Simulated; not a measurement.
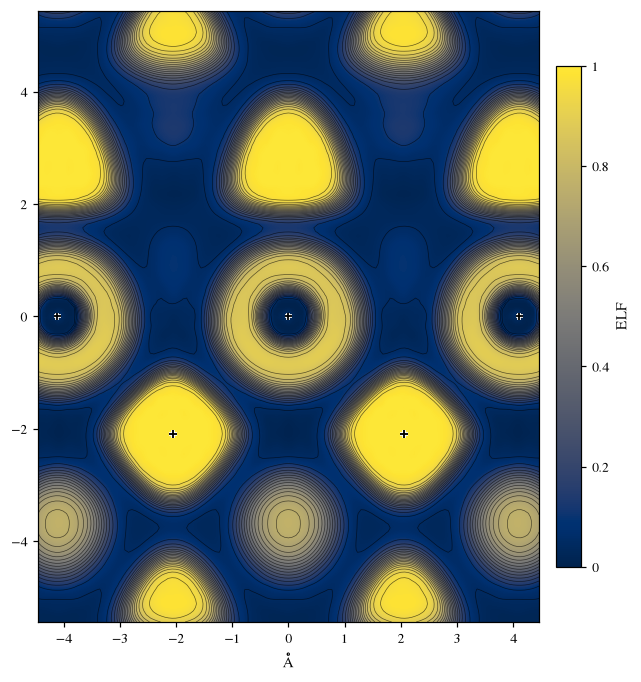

The electron localisation function on a plane through atoms (crosses mark nuclei in the plane).

Method: DFT PBEsol, scalar-relativistic, plane waves, PAW.

Candidates:
A. Bi2TeSe2, a = 4.21 Å, b = 4.21 Å, c = 29.15 Å, α = 90.00°, β = 90.00°, γ = 120.00°. Space group R3m; a cell that goes back to a database of computed crystals (as listed there, or changed since), not necessarily the ambient phase.
B. BaH2, a = 6.64 Å, b = 4.11 Å, c = 7.71 Å, α = 90.00°, β = 90.00°, γ = 90.00°. Space group Pnma.

### Which candidate gave the map?

Candidate B: BaH2 on the (101) plane of the conventional cell, which holds Ba and H.

Time and hardware: of two timed runs behind this (PBEsol cell relaxation), the shorter took 37 s of wall time and the longer 3 min, on 4 to 8 threads of AMD EPYC (Zen 3) or Intel Xeon Platinum 8375C (Ice Lake). Shared hosts; development build.
